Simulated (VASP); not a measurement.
System: rocksalt CaSe, space group Fm-3m, 2 atoms in the primitive cell.

Space group Fm-3m (No. 225). a = 5.877 Å, b = 5.877 Å, c = 5.877 Å, α = 90.00°, β = 90.00°, γ = 90.00°
| atom | site | symmetry | x | y | z |
| --- | --- | --- | --- | --- | --- |
| Ca | 4a | m-3m | 0.0000 | 0.0000 | 0.0000 |
| Se | 4b | m-3m | 0.5000 | 0.0000 | 0.0000 |

Method: PBE, VASP PAW PBE potentials, release 64 (Ca_sv, Se), no spin polarisation, no spin-orbit coupling, 8×8×8 k mesh, 520 eV cutoff (VASP 6.6.1).

What will the density of states look like?

There is a gap; over the k points computed it is 1.98 eV (indirect; the smallest direct gap on the k mesh is 2.93 eV). Within the window shown, the tallest peak of the filled states lies 1.2 eV under the valence-band top, at about 4 states per eV and cell.

Spin-orbit coupling is left out, which matters for Se. LDA, GGA and most meta-GGA functionals understate gaps. The cell was derived from a database entry in an earlier step, so it needn't be the measured one.

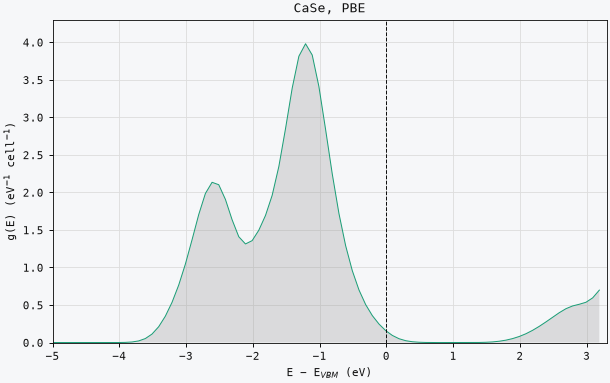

Density of states. Energies are counted from the top of the valence band. The DOS curve is built from the levels of the k mesh with Gaussians 0.55 eV wide, which also blur the band edges; ripples of that width can come from the mesh.

The PBE band structure behind this (2 atoms in its input) needed 36 s of wall time on one MPI rank of Intel Xeon Platinum 8559C (Emerald Rapids). The command was `mpirun -np 1 vasp_std > vasp.out`. The host was shared with other jobs.
